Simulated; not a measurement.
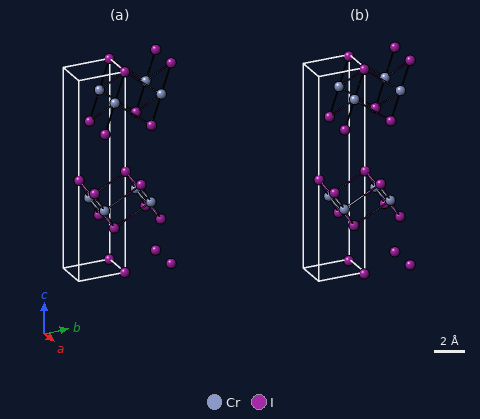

The structure of solid CrI2 (built on the CrI2-type type) (coarse preliminary run) before (left) and after (right) a relaxation, at one scale.

Style: ball-and-stick. Shown: the cell of the calculation, repeated 2 × 2 × 1 with one cell outlined, slightly off an axis.

Case: volume 36.937 Å^3/atom.

These are results of DFT PBE+U, scalar-relativistic, plane waves, PAW, not measurements.

Input file:
```yaml
crystal:
  lattice:
    - [2.2000694587, -3.6042856121, 0.0]
    - [2.2000694587, 3.6042856121, 0.0]
    - [0.0, 0.0, 13.9742028332]
  atoms:
    - { symbol: Cr, position: [0.3318095238, 0.6681904762, 0.8795251], spin: 4.18 }
    - { symbol: Cr, position: [0.6681904762, 0.3318095238, 0.3795251], spin: 4.18 }
    - { symbol: I, position: [0.6493668652, 0.3506331348, 0.7590567126] }
    - { symbol: I, position: [0.3506331348, 0.6493668652, 0.2590567126] }
    - { symbol: I, position: [0.9851480976, 0.0148519024, 0.5004181874] }
    - { symbol: I, position: [0.0148519024, 0.9851480976, 0.0004181874] }
basis:
  ecutwfc: 420
  ecutrho_ratio: 4
kpoints:
  mp_grid: { grid: [6, 6, 2] }
hamiltonian:
  xc: pbe
  hubbard:
    sites:
      - { species: Cr, l: d, u_eff: 3.7, starting_ns: start.occupation_matrices }
    ns_hold: { iters: 6 }
scf:
  occupations: { method: gaussian, width: 0.05 }
  lower_state_search: "off"
output:
  forces: true
  stress: true
  eigenvalues: true
  populations: true
magnetization:
  spin_polarized: true
relax:
  f_tol: 0.04
  max_steps: 40
  cell: { stress_tol: 0.4, fix: [volume] }
```

Command:
```bash
dft run input.yaml --threads 4 --pin off --max-ram 7168MiB --backend cpu --events-out ev --progress --plain --runs-dir out
```

**Summarise the run.**

The largest moves relative to the cell, 0.095 Å, are those of I5 and I6. I6 goes along −c. By element the largest moves are I 0.095 Å, Cr 0.005 Å. The drawn cell changes at constant volume: a = b 4.223 → 4.178 Å (−1.1 %), c 13.974 → 14.249 Å (+2.0 %), γ 117.2° → 117.0°. Some distances before and after: Cr1–I3 2.842 → 2.780 Å, Cr1–I3 (another image) 3.067 → 3.018 Å. The space group stays Cmc2_1 (No. 36). Over 2 accepted moves (3 points after the start) the energy falls by 79.9 meV per cell of the calculation. Largest force component: 0.37 eV/Å at the start, 0.0074 eV/Å at the end. The pressure goes from −1.28 to 0.01 GPa. At 1 point the geometry stayed and the basis and grid were re-selected for the new cell (energy shift of 0.1 meV per cell of the calculation at most each time). The run took 2.7 min on 4 threads of Arm Neoverse V1, on a shared host, peak memory 1.1 GiB.

Limits of the set-up: layers or molecules are held without a dispersion correction, so their spacing is unreliable.
